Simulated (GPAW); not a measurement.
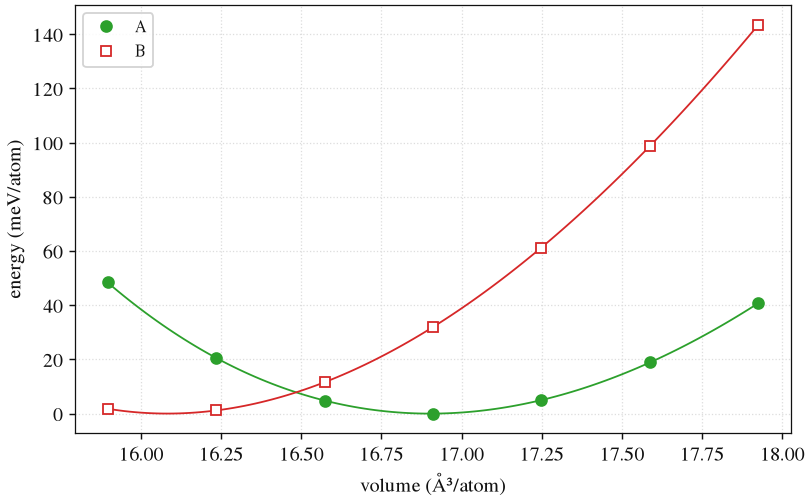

The figure compares two calculations of the energy against volume, each curve from its own zero. The first is for NbW, space group Cmmm (No. 65).

The cell holds 2 atoms.

Method: PAW DFT in plane waves, on a grid or in atomic orbitals, no spin polarisation; energies at scaled volumes of the given cell, shape and fractions fixed, counted from the fit's minimum, third-order Birch-Murnaghan fit (GPAW 26.7.0). Level: PBE.

k mesh 10×10×6; occupations Fermi–Dirac; smearing width 0.05 eV; potentials GPAW PAW data sets (gpaw data 1.2.1); wave cutoff 600 eV; program settings basis pw.

In the second, the level changes from PBE to LDA. The second calculation uses k mesh 8×8×5.

Question: Which of A and B is the second calculation, and what did the change do?

Answer: B. The equilibrium volume falls from 16.90 to 16.08 Å³/atom (−4.9 %) and the bulk modulus rises from 233 to 260 GPa (+12 %). As usual, the local density approximation binds more tightly than this gradient-corrected functional.

For both, limits of the calculation: shape and atomic fractions are frozen while scaling, which makes layered, chain and framework solids too stiff.

V0 and the bulk modulus come from third-order Birch–Murnaghan fits.

Wall time of the runs with 2 atoms in the input: LDA equation of state, 3.7 min on one thread of Intel Xeon at 2.7 GHz; PBE equation of state, 15 min on one thread of Intel Xeon at 2.5 GHz (Skylake/Cascade Lake). This isn't a like-for-like benchmark. The hosts were shared, so the times are rough.
